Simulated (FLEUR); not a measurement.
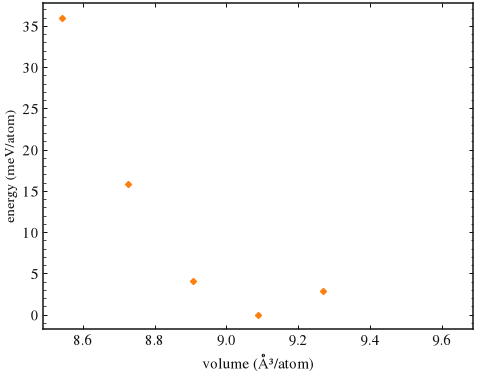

The picture above shows the energy against volume for NbB₂, space group P6/mmm (No. 191).

Cell as given: a = 3.086 Å, b = 3.086 Å, c = 3.306 Å, α = 90.00°, β = 90.00°, γ = 120.00°; 3 atoms.

Method: all-electron LAPW DFT, no spin polarisation; energies at scaled volumes of the given cell, shape and fractions fixed, counted from the fit's minimum, third-order Birch-Murnaghan fit (FLEUR MaX-R8.1 (later development tree)). Level: PBEsol.

| setting | value |
| --- | --- |
| k mesh | 10×10×8 |
| occupations | Fermi–Dirac |
| smearing width | 0.05 eV |
| potentials | all electron |
| program settings | basis FLAPW, kmax 4.77 1/bohr |

The points at volume 9.4523 Å³/atom and 9.6341 Å³/atom are left out of the plot. What values does the calculation give there?

```json
{"volume (Å³/atom)": "9.4523", "energy (meV/atom)": "11.90"}
{"volume (Å³/atom)": "9.6341", "energy (meV/atom)": "26.63"}
```

Limits of the calculation: shape and atomic fractions are frozen while scaling, which makes layered, chain and framework solids too stiff.
